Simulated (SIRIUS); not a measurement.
System: BN, space group R3m, 2 atoms in the primitive cell. The cell is scaled at fixed shape and fractional positions. At 9.14 Å³/atom, a = 2.502 Å, c = 10.119 Å (hexagonal axes). Method: LDA, all-electron FP-LAPW, no spin polarisation, no spin-orbit coupling, 12×12×12 k mesh, Fermi-Dirac smearing of 0.05 eV (SIRIUS 7.12.0).

At 9.14 Å³/atom the direct gaps are 5.29 eV (F), 5.74 eV (L) and 6.15 eV (Γ).

How does each gap move from 8.60 Å³/atom to 9.69 Å³/atom?

Answer. F falls by 0.30 eV, L falls by 0.38 eV and Γ falls by 0.07 eV. Straight lines against ln V have slopes of −2.5 eV at F, −3.1 eV at L and −0.6 eV at Γ.

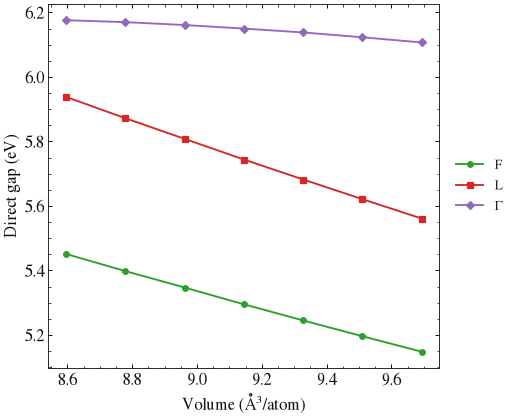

Direct gap at each named k point. In reduced coordinates of the cell that was run, F is (0.5, 0.5, 0) and L is (0.5, 0, 0).

| volume | F (eV) | L (eV) | Γ (eV) |
| --- | --- | --- | --- |
| 8.60 Å³/atom | 5.45 | 5.94 | 6.18 |
| 8.78 Å³/atom | 5.40 | 5.87 | 6.17 |
| 8.96 Å³/atom | 5.35 | 5.81 | 6.16 |
| 9.14 Å³/atom | 5.29 | 5.74 | 6.15 |
| 9.33 Å³/atom | 5.25 | 5.68 | 6.14 |
| 9.51 Å³/atom | 5.20 | 5.62 | 6.12 |
| 9.69 Å³/atom | 5.15 | 5.56 | 6.11 |

The smallest gap over all k points computed is 4.17, 4.15, 4.12, 4.10, 4.08, 4.05 and 4.03 eV in turn; it lies up to 1.28 eV under the lowest value plotted. LDA, GGA and most meta-GGA functionals understate gaps. The usual form of BN is layered hexagonal.

Cost: 7 timed runs behind this (LDA equation of state; inputs of 2 atoms) needed 2 to 2.5 min of wall time each (median 2.3 min), on one thread of Intel Xeon Platinum 8488C (Sapphire Rapids). The hosts were shared with other jobs, which can slow a run.
